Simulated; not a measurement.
System: Zn₂SeS, space group R3m, 4 atoms in the cell.

```
Zn Se S
1.0
     1.95392    1.12810    6.38727
    -1.95392    1.12810    6.38727
     0.00000   -2.25619    6.38727
Zn Se S
2 1 1
Cartesian
  0.0000 0.0000 0.0723
  0.0000 0.0000 9.5118
  0.0000 0.0000 11.9654
  0.0000 0.0000 2.4027
```

Method: DFT, PBE, plane waves, PAW, no spin polarisation, 8×8×8 k mesh, 420 eV cutoff.

What does the calculation give for the electronic structure? The path is Γ–T–H2|H0–L–Γ–S0|S2–F–Γ.

A semiconductor. The gap along this path is 1.48 eV and direct: both edges lie at Γ. Two bands meet at the valence-band top at Γ: it is doubly degenerate (spin aside). The top valence band spans 1.8 eV and the lowest conduction band 3.3 eV. The direct gaps are 3.69 eV at F, 1.48 eV at Γ and 5.10 eV at L.

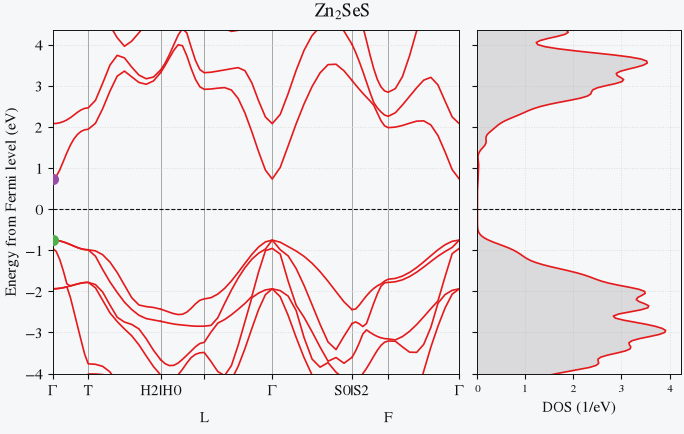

Band structure and density of states. Energies are counted from the Fermi level. The curve is built from the levels of the k mesh with Gaussians 0.3 eV wide, which also blur the band edges.

The PBE band structure behind this (4 atoms in its input) needed 23 s of wall time on 2 threads of Arm Neoverse N1, with a peak memory of 0.48 GiB. The host was shared, so the time is rough. The program was a development build.
